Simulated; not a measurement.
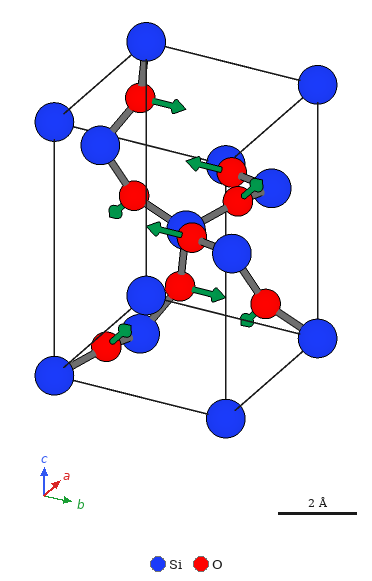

Lattice vibrations of crystalline SiO$_{2}$ at 0.98 times its rest volume, space group I-42d (No. 122), at the zone centre. The optical levels lie at 137 (×2), 322, 354, 412, 421, 444 (×2), 743, 757 (×2), 1032, 1043 (×2), 1087 cm⁻¹. One mode is drawn. Displacements are drawn as green arrows; their common scale and sign are arbitrary. A ball-and-stick model of the conventional cell (2 times the calculation's cell), seen from a free direction. Lengths and directions refer to the drawn axes.

Computed with an electronic-structure code, DFT PBE, scalar-relativistic, plane waves, PAW. (plane-wave cutoff 420 eV; k-point mesh 6 × 6 × 6; occupations fixed; no spin polarisation)

Frequencies are those without the non-analytic (LO–TO) term.

Q: To which level does it belong?

A: The level at 322 cm⁻¹. This is the A₁ mode, optical level 2 of 11, counted from below, Raman-active by symmetry. The Si atoms stay at rest; atoms of one kind move against one another, with no net shift of their sublattice; it mainly bends the O–Si bonds.

The PBE phonon run behind this took 1.7 min on 2 threads of Arm Neoverse V2, with a peak memory of 1.1 GiB. Launch command: `dft run input.yaml --threads 2 --pin off --max-ram 7168MiB --backend cpu --events-out ev --progress --plain --runs-dir out`. The host was shared with other jobs. The program was a development build.
